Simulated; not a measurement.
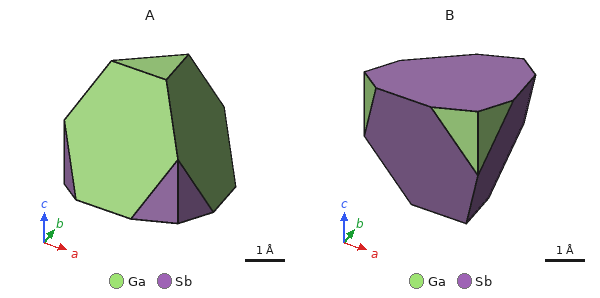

Computed Voronoi cells of the 2 sites of this structure, drawn to one scale and in one orientation; each face has the colour of the neighbour behind it.

GaSb, space group P6_3mc (No. 186), a = 4.247 Å, b = 4.247 Å, c = 7.011 Å, α = 90.00°, β = 90.00°, γ = 120.00°

```csv
site,Wyckoff,x,y,z
Ga,2b,0.6667,0.3333,0.5007
Sb,2b,0.6667,0.3333,0.8742
```

Source: the end point of a relaxation at a target pressure of 5 GPa with DFT PBE, scalar-relativistic, plane waves, PAW.

Which cell belongs to which site?

A is Sb (11 faces above 1 % of the solid angle, 27.4 Å³, mostly facing Ga); B is Ga (11 faces above 1 % of the solid angle, 27.4 Å³, mostly facing Sb).

Run time: the run behind this took 74 s (wall time) on one thread of Intel Xeon Platinum 8488C (Sapphire Rapids). Shared host; development build.
